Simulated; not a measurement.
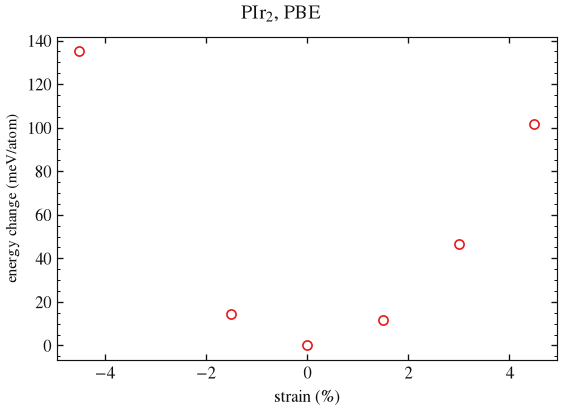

The plot gives the computed energy change against strain for PIr₂, space group Fm-3m (No. 225).

Cell as given: a = 3.950 Å, b = 3.950 Å, c = 5.586 Å, α = 90.00°, β = 90.00°, γ = 90.00°; 6 atoms.

How it was computed, with an electronic-structure code: energy, stress and cell of a relaxed crystal along a series of strains, atoms and what the cell freedom names relaxed within the symmetry; plane waves with PAW datasets, Γ-centred k mesh; energies extrapolated to zero smearing. Level: PBE, no spin polarisation.

wave cutoff 420 eV; k mesh 10×10×6; occupations Gaussian; smearing width 0.1 eV; strain kind biaxial in the ab plane; cell freedom length and tilt of c free.

The point at strain −3.0 % is left out of the plot. What does the calculation give there?

```tsv
strain (%)	energy change (meV/atom)
-3.0	59
```

Keep in mind: given cell holds a small stress on this mesh.

Wall-clock times with 6 atoms in the input: PBE single point, 19 s; PBE cell relaxation (6 runs), 82 s to 2.1 min each. They ran on one thread (processor not recorded). This isn't a like-for-like benchmark. The program was a development build.
